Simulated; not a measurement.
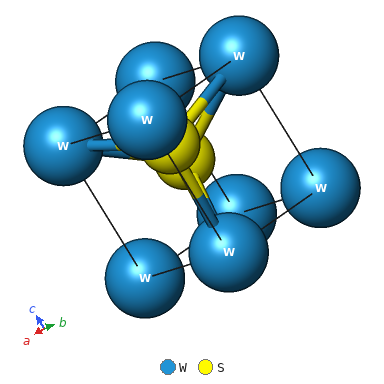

System: a slab cut from WS₂ (slab content W₅S₁₀), space group R3m (No. 160). The picture shows the bulk cell.

The given structure:
```yaml
crystal:
  lattice:
    - [1.57380, 0.90864, 6.37046]
    - [-1.57380, 0.90864, 6.37046]
    - [0.00000, -1.81727, 6.37046]
  atoms:
    - { symbol: W, position: [0.99933, 0.99933, 0.99933] }
    - { symbol: S, position: [0.74796, 0.74796, 0.74796] }
    - { symbol: S, position: [0.58401, 0.58401, 0.58401] }
```

Calculation: spacing and rumpling of the atomic planes of a slab cut from the relaxed bulk cell along the Miller plane (conventional indices), bottom to top, after all atoms relax, plane waves with PAW datasets, Γ-centred k mesh. Level: PBEsol, no spin polarisation.

- space group in which the indices count: 160
- Miller index h: 1
- Miller index k: 0
- Miller index l: 1
- top plane: W
- bottom plane: S
- planes: 15
- surface cell: (1, 1)
- slab thickness as cut: 11.92 Å
- vacuum: 15 Å
- surface area: 20.25 Å²
- surface a: 3.148 Å
- surface b: 6.625 Å
- surface angle: 103.7 °
- slab atoms: 15
- wave cutoff: 420 eV
- k mesh: 9×4×1
- occupations: Gaussian
- smearing width: 0.05 eV
- boundary: dipole corrected

Describe the result: the spacing change of each pair of planes. The cases: 1–2; 2–3; 3–4; 4–5; 5–6; 6–7; 7–8; 8–9; 9–10; 10–11; 11–12; 12–13; 13–14; 14–15.

The least value, −0.208 Å, is that of 14–15, and the largest, 0.153 Å, that of 2–3.

```csv
pair of planes,spacing change (Å),spacing to next (Å),content of the two planes
1–2,-0.130,0.313,S and S
2–3,0.153,0.831,S and W
3–4,0.003,1.580,W and S
4–5,-0.023,0.420,S and S
5–6,0.016,0.695,S and W
6–7,0.002,1.580,W and S
7–8,-0.005,0.438,S and S
8–9,0.005,0.684,S and W
9–10,0.005,1.583,W and S
10–11,0.003,0.446,S and S
11–12,0.010,0.689,S and W
12–13,0.022,1.600,W and S
13–14,0.024,0.466,S and S
14–15,-0.208,0.470,S and W
```

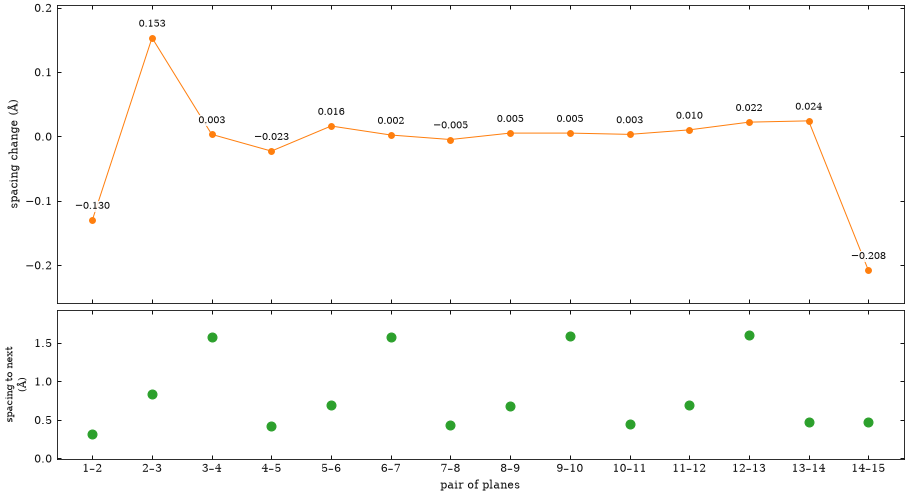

Caveats: k mesh lowers the symmetry; polar or open-shell cut of an insulator, not reconstructed; xc potential rough in thin density.

Wall-clock times, where recorded: PBEsol cell relaxation (3 atoms), 30 s on 4 threads; PBEsol single point (15 atoms), 71 s on 2 threads; PBEsol relaxation (15 atoms), 5.2 min on 2 threads. They ran on Arm Neoverse V2. Launch command of the longest: `dft run input.yaml --threads 2 --pin off --max-ram 5120MiB --backend cpu --events-out ev --progress --plain --runs-dir out`. The times give a sense of scale, and aren't a controlled comparison. The hosts were shared with other jobs. The program was a development build.
